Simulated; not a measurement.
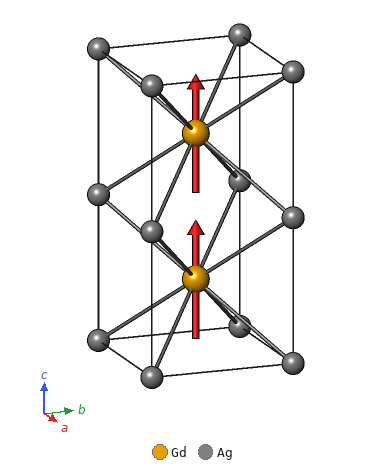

An orthographic ball-and-stick view of the structure, slightly off an axis. The parallelepiped is the simulation cell. Arrows are the site magnetic moments above 0.25 μB; longer means larger, and red and blue are up and down (without spin-orbit coupling the axis itself is arbitrary).

This is the lowest state found for GdAg. Run with DFT, PAW plane waves, PBE and these settings: plane waves up to 420 eV, Brillouin-zone sampling on a 6×6×3 mesh, Fermi-Dirac smearing of 0.1 eV, collinear spins.

> Describe the spin arrangement.

Ferromagnetic (within this cell). Site moments: 2 Gd +7.0 μB. The net spin moment of the whole cell is 14.2 μB, including what lies between the atoms and on sites without an arrow.

Provenance: a structure as deposited in the Crystallography Open Database, scaled to 103.4 % of the listed volume; not relaxed. It was the input of a calculation with the program.

The run behind this (4 atoms in its input) needed 36 s of wall time on one thread (processor not recorded). The program was a development build.
